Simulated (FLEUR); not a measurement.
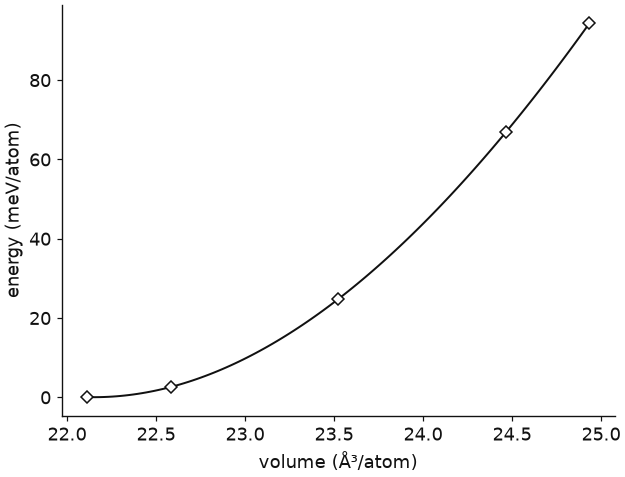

The plot gives the computed energy against volume.

Calculation (FLEUR MaX-R8.1 (later development tree)): all-electron LAPW DFT, no spin polarisation; energies at scaled volumes of the given cell, shape and fractions fixed, counted from the fit's minimum, third-order Birch-Murnaghan fit. Level: r2SCAN.

**For which of these solids was it computed?**
A. Hf, Im-3m (No. 229)
B. CaO, Fm-3m (No. 225)
C. SiC, P6_3mc (No. 186)

A, Hf: energy from 0.03 meV/atom to 94.32 meV/atom, V0 22.15 Å³/atom, B0 101 GPa. The others give: SiC, energy from 0.01 meV/atom to 30.32 meV/atom, V0 10.35 Å³/atom, B0 227 GPa; CaO, energy from 0.16 meV/atom to 20.67 meV/atom, V0 13.79 Å³/atom, B0 117 GPa.

For Hf, limits of the calculation: the fit and the printed pressures may not fully agree, or the minimum may lie near the end of the range.

For SiC, limits of the calculation: the atomic fractions, and in a volume scan the shape, are frozen while scaling, which makes layered, chain and framework solids too stiff.
